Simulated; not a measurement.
**Al₃Cu₂: a changed input and its effect**

System: Al₃Cu₂ (P-3m1, 5 atoms in the cell).
Method of run A: DFT PBE, scalar-relativistic, plane waves, PAW, PAW set soft_1, no spin polarisation.

The structure derives from a Materials Project entry. Text and figures count atoms from 1; the logs count them from 0 in places.

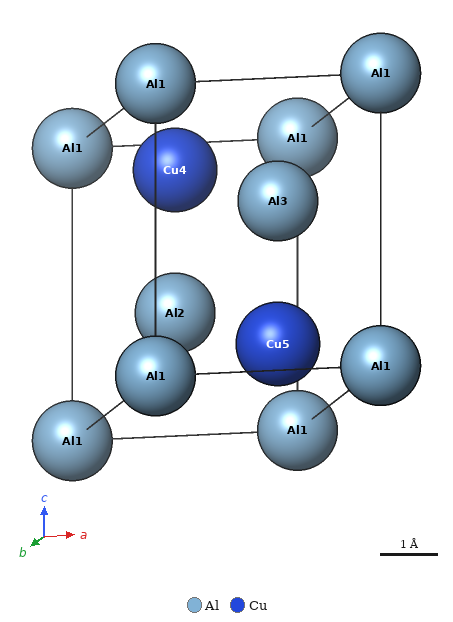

Fig. 1: The structure as given in the input (spheres-only view of the cell of the calculation, seen at an oblique angle; atoms are numbered from 1 in the order of the input). An atom can appear more than once, as a periodic image.

## Input file, run A
```yaml
crystal:
  lattice:
    - [3.9977022188, 0.0, 0.0]
    - [-1.9988511094, 3.4621116783, 0.0]
    - [0.0, 0.0, 5.3928224175]
  atoms:
    - { symbol: Al, position: [0.0, 0.0, 0.0] }
    - { symbol: Al, position: [0.3333333333, 0.6666666667, 0.3512231722] }
    - { symbol: Al, position: [0.6666666667, 0.3333333333, 0.6487768278] }
    - { symbol: Cu, position: [0.3333333333, 0.6666666667, 0.8402404613] }
    - { symbol: Cu, position: [0.6666666667, 0.3333333333, 0.1597595387] }
basis:
  ecutwfc: 520.0
kpoints:
  mp_grid: { grid: [12, 12, 8] }
hamiltonian:
  xc: pbe
  pseudopotentials: { kind: paw, paw: { folder: soft_1 } }
scf:
  occupations: { method: gaussian, width: 0.15 }
output:
  forces: true
  stress: true
  eigenvalues: true
```

Command:
```bash
dft run input.yaml --threads 4 --pin off --max-ram 8192MiB --backend cpu --events-out ev --progress --plain --runs-dir out
```

Hardware: 4 threads of Arm Neoverse N1, 98 GiB of memory available, shared host.

## Output, shortened to warnings, some set-up lines, iterations and results (run A)
```
Basis set: ecut = 520 eV, 2043 PW (Γ), exchange–correlation on 60×60×90 points (8 copies of the dense FFT grid, shifted against one another)
Symmetry: 12 space group operations
k-points: 131 of 1152
Initial density: superposition of atomic densities (chi_scale 0.1, normalization cell, long waves kept (reshape's long-wave potential 0.01 eV rms))
[...]
SCF iter   1: F=—  HF=-14869.280224 eV  |F-HF|=—  |Δ(HF+E_count)|=         —  Δρ=3.24e-1  dr2=5.50e1  ethr=3.10e-3  ⟨swp⟩=6.2  Hψ=16366  notcnv=0
SCF iter   2: F=—  HF=-14864.535429 eV  |F-HF|=—  |Δ(HF+E_count)|=    4.74e0  Δρ=9.98e-2  dr2=6.53e0  ethr=3.10e-3  ⟨swp⟩=2.5  Hψ=8660  notcnv=0  defer=93
SCF iter   3: F=—  HF=-14863.700003 eV  |F-HF|=—  |Δ(HF+E_count)|=   8.35e-1  Δρ=5.09e-2  dr2=1.87e0  ethr=3.10e-3  ⟨swp⟩=2.0  Hψ=5420  notcnv=0  defer=119
SCF iter   4: F=—  HF=-14863.475241 eV  |F-HF|=—  |Δ(HF+E_count)|=   2.25e-1  Δρ=1.20e-2  dr2=1.65e-1  ethr=3.10e-3  ⟨swp⟩=2.4  Hψ=5546  notcnv=0  defer=119
SCF iter   5: F=—  HF=-14863.465742 eV  |F-HF|=—  |Δ(HF+E_count)|=   9.50e-3  Δρ=2.24e-3  dr2=2.50e-3  ethr=3.51e-4  ⟨swp⟩=2.0  Hψ=6880  notcnv=0  defer=119
SCF iter   6: F=—  HF=-14863.466501 eV  |F-HF|=—  |Δ(HF+E_count)|=   7.60e-4  Δρ=4.77e-4  dr2=2.64e-4  ethr=5.32e-6  ⟨swp⟩=2.1  Hψ=6551  notcnv=0  defer=119
SCF iter   7: F=—  HF=-14863.466434 eV  |F-HF|=—  |Δ(HF+E_count)|=   6.76e-5  Δρ=1.24e-4  dr2=2.93e-5  ethr=5.61e-7  ⟨swp⟩=2.1  Hψ=5752  notcnv=0  defer=119
SCF iter   8: F=—  HF=-14863.466411 eV  |F-HF|=—  |Δ(HF+E_count)|=   2.28e-5  Δρ=7.33e-5  dr2=4.75e-6  ethr=6.24e-8  ⟨swp⟩=2.9  Hψ=5729  notcnv=0  defer=119
SCF iter   9: F=—  HF=-14863.466411 eV  |F-HF|=—  |Δ(HF+E_count)|=   1.38e-7  Δρ=9.06e-6  dr2=1.25e-7  ethr=1.01e-8  ⟨swp⟩=2.4  Hψ=5544  notcnv=0  defer=119
SCF iter  10: F=—  HF=-14863.466411 eV  |F-HF|=—  |Δ(HF+E_count)|=   1.89e-8  Δρ=3.11e-6  dr2=5.30e-9  ethr=2.13e-10  ⟨swp⟩=8.5  Hψ=16371  notcnv=0
SCF iter  11: F=-14863.466411 eV  HF=-14863.466411 eV  |F-HF|=4.02e-10  |Δ(HF+E_count)|=   8.94e-9  Δρ=1.25e-6  dr2=8.49e-10  ethr=1.13e-11  ⟨swp⟩=3.0  Hψ=10500  notcnv=0
SCF 1 converged in 11 iterations: F = -14863.466411 eV  dr2 = 8.49e-10
SCF converged after 11 iterations
Free energy (F): -14863.466411 eV
Harris-Foulkes:  -14863.466411 eV  (|F-HF|=4.02e-10)
Internal energy: -14863.447847 eV  (E = F + TS)
E sigma→0 (E₀):  -14863.457129 eV
Entropy (-TS):   -0.018564 eV (-3.713 meV/atom)
Fermi energy:    10.631042 eV
--- Per-component energies (eV) ---
  E_band       = -949.835290
  E_kinetic    = 594.453310
  E_local      = -12710.650618  (includes V_loc(G=0)·N_el)
  E_nonlocal   = 1798.659010
  E_hartree    = 5558.928682
  E_xc         = -253.218591
  E_vxc        = -268.611154  (∫ρ·V_xc dr)
  E_paw        = -5031.546628  (= ΣΔE_a)
  E_vpaw       = -1481.540479  (= ΣTr[D̂ρ^β])
  E_aug_tail   = 0.000731  (compensation charges beyond the density's cutoff)
  E_ewald      = -4820.073744
  E_smearing   = -0.018564  (= −TS)
  E_closure    = -0.000000  (closes the sum)
  Σ components = -14863.466411   (vs F -14863.466411, Δ=0.00e0)
--- Forces (eV/Å), atoms counted from 1 ---
  atom   1  Al     0.00000000     0.00000000     0.00000000
  atom   2  Al    -0.00000000    -0.00000000     0.02111981
  atom   3  Al    -0.00000000     0.00000000    -0.02111981
  atom   4  Cu    -0.00000000    -0.00000000    -0.25800567
  atom   5  Cu     0.00000000     0.00000000     0.25800567
  max |Σ_I F_I| component: 9.25e-18 eV/Å
--- Stress (GPa, compression-positive) ---
        6.433642       0.000000       0.000000
       -0.000000       6.433642       0.000000
        0.000000       0.000000      -7.211650
  P = ⅓ Tr σ = 1.8852 GPa (18.852 kbar)
```

The input of run B differs as follows (lines with − go, lines with + come):
```diff
-  ecutwfc: 520.0
+  precision: f64
+  hubbard: { sites: [{ species: Cu, l: d, u_eff: 6.0 }], double_counting: fll }
+  eigensolver: { kind: davidson }
```

What does this change do to the results?

The total energies belong to different models, so their difference says nothing on which is more stable or more accurate. The pressure goes from 1.89 to 3.12 GPa. The SCF takes 10 iterations against 11. The plane waves at Γ go from 2043 to 1471.

## Output, shortened to warnings, some set-up lines, iterations and results (run B)
```
Basis set: ecut = 420 eV, 1471 PW (Γ), exchange–correlation on 54×54×80 points (8 copies of the dense FFT grid, shifted against one another)
Symmetry: 12 space group operations
k-points: 131 of 1152
Initial density: superposition of atomic densities (chi_scale 0.1, normalization cell, long waves of neutral atoms under a Hubbard term (reshape's long-wave potential 0.01 eV rms, cloud 2.53 Å wide))
[...]
SCF iter   1: F=—  HF=-14864.459073 eV  |F-HF|=—  |Δ(HF+E_count)|=         —  Δρ=1.77e-1  dr2=1.58e1  ethr=3.38e-2  ⟨swp⟩=2.0  Hψ=18937  notcnv=0
SCF iter   2: F=—  HF=-14863.629073 eV  |F-HF|=—  |Δ(HF+E_count)|=   8.30e-1  Δρ=9.63e-2  dr2=2.98e0  ethr=3.36e-2  ⟨swp⟩=3.2  Hψ=9185  notcnv=0
SCF iter   3: F=—  HF=-14862.058003 eV  |F-HF|=—  |Δ(HF+E_count)|=    1.57e0  Δρ=2.64e-2  dr2=4.75e-1  ethr=6.33e-3  ⟨swp⟩=3.2  Hψ=10956  notcnv=0  defer=5
SCF iter   4: F=—  HF=-14861.949040 eV  |F-HF|=—  |Δ(HF+E_count)|=   1.09e-1  Δρ=1.07e-2  dr2=6.95e-2  ethr=1.01e-3  ⟨swp⟩=2.3  Hψ=7477  notcnv=0  defer=8
SCF iter   5: F=—  HF=-14861.970182 eV  |F-HF|=—  |Δ(HF+E_count)|=   2.11e-2  Δρ=8.48e-3  dr2=4.33e-2  ethr=1.48e-4  ⟨swp⟩=3.6  Hψ=9051  notcnv=0  defer=6
SCF iter   6: F=—  HF=-14861.963698 eV  |F-HF|=—  |Δ(HF+E_count)|=   6.48e-3  Δρ=3.60e-3  dr2=1.09e-2  ethr=9.22e-5  ⟨swp⟩=2.1  Hψ=6953  notcnv=0  defer=7
SCF iter   7: F=—  HF=-14861.961998 eV  |F-HF|=—  |Δ(HF+E_count)|=   1.70e-3  Δρ=1.63e-3  dr2=1.28e-3  ethr=2.31e-5  ⟨swp⟩=3.1  Hψ=8974  notcnv=0  defer=2
SCF iter   8: F=—  HF=-14861.961671 eV  |F-HF|=—  |Δ(HF+E_count)|=   3.27e-4  Δρ=4.46e-4  dr2=1.17e-4  ethr=2.49e-7  ⟨swp⟩=2.5  Hψ=15064  notcnv=0
SCF iter   9: F=—  HF=-14861.961648 eV  |F-HF|=—  |Δ(HF+E_count)|=   2.33e-5  Δρ=1.06e-4  dr2=7.16e-6  ethr=2.49e-7  ⟨swp⟩=3.0  Hψ=8185  notcnv=0
SCF iter  10: F=-14861.961647 eV  HF=-14861.961647 eV  |F-HF|=5.31e-8  |Δ(HF+E_count)|=   3.62e-7  Δρ=8.49e-6  dr2=8.90e-8  ethr=1.52e-8  ⟨swp⟩=3.1  Hψ=7995  notcnv=0
SCF 1 converged in 10 iterations: F = -14861.961647 eV  dr2 = 8.90e-8
  Residual-converged pass: ⟨swp⟩=4.0  Hψ=9887  notcnv=0  max |occ|·‖R‖ = 6.6e-6 eV (tolerance 6.7e-6 eV)  dr2=9.77e-8  dr2_onsite=1.93e-8  max |Δocc| = 1.4e-8
SCF converged after 10 iterations
Free energy (F): -14861.961647 eV
Harris-Foulkes:  -14861.961647 eV  (|F-HF|=5.31e-8)
Internal energy: -14861.943722 eV  (E = F + TS)
E sigma→0 (E₀):  -14861.952685 eV
Entropy (-TS):   -0.017925 eV (-3.585 meV/atom)
Fermi energy:    10.509681 eV
--- Per-component energies (eV) ---
  E_band       = -975.190787
  E_kinetic    = 596.712913
  E_local      = -12756.934242  (includes V_loc(G=0)·N_el)
  E_nonlocal   = 1813.772749
  E_hartree    = 5598.409430
  E_xc         = -252.357554
  E_vxc        = -267.487469  (∫ρ·V_xc dr)
  E_hubbard    = 1.262044  (on-site DFT+U / exact-exchange correction)
  E_vhub       = -56.182264  (the Hubbard potential's part of the band-sum identity)
  E_paw        = -5042.737251  (= ΣΔE_a)
  E_vpaw       = -1501.889649  (= ΣTr[D̂ρ^β])
  E_aug_tail   = 0.001933  (compensation charges beyond the density's cutoff)
  E_ewald      = -4820.073744
  E_smearing   = -0.017925  (= −TS)
  E_closure    = -0.000000  (closes the sum)
  Σ components = -14861.961647   (vs F -14861.961647, Δ=0.00e0)
--- Forces (eV/Å), atoms counted from 1 ---
  atom   1  Al    -0.00000000     0.00000000     0.00000000
  atom   2  Al    -0.00000000    -0.00000000     0.03372845
  atom   3  Al     0.00000000     0.00000000    -0.03372845
  atom   4  Cu    -0.00000000    -0.00000000    -0.25265559
  atom   5  Cu     0.00000000     0.00000000     0.25265559
  max |Σ_I F_I| component: 4.63e-18 eV/Å
--- Stress (GPa, compression-positive) ---
        7.493777      -0.000000       0.000000
        0.000000       7.493777       0.000000
        0.000000       0.000000      -5.621139
  P = ⅓ Tr σ = 3.1221 GPa (31.221 kbar)
Occupation matrices written to [file]
```

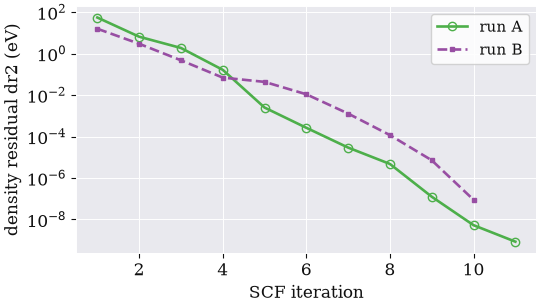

Fig. 2: Convergence of the two runs: density residual dr2 against the SCF iteration. Run A takes 11 iterations in all, and run B takes 10.

## The two runs side by side

```tsv
quantity	run A	run B
outcome	converged	converged
free energy per atom (eV)	−2972.6933	−2972.3923
energy per atom, smearing taken to zero (eV)	−2972.6914	−2972.3905
gap on the mesh (eV)	0.00	0.00
pressure (GPa)	1.89	3.12
largest force (eV/Å)	0.258	0.253
SCF iterations	11	10
irreducible k-points	131	131
plane waves at Γ	2043	1471
wall time (shared host)	15 s	13 s
```
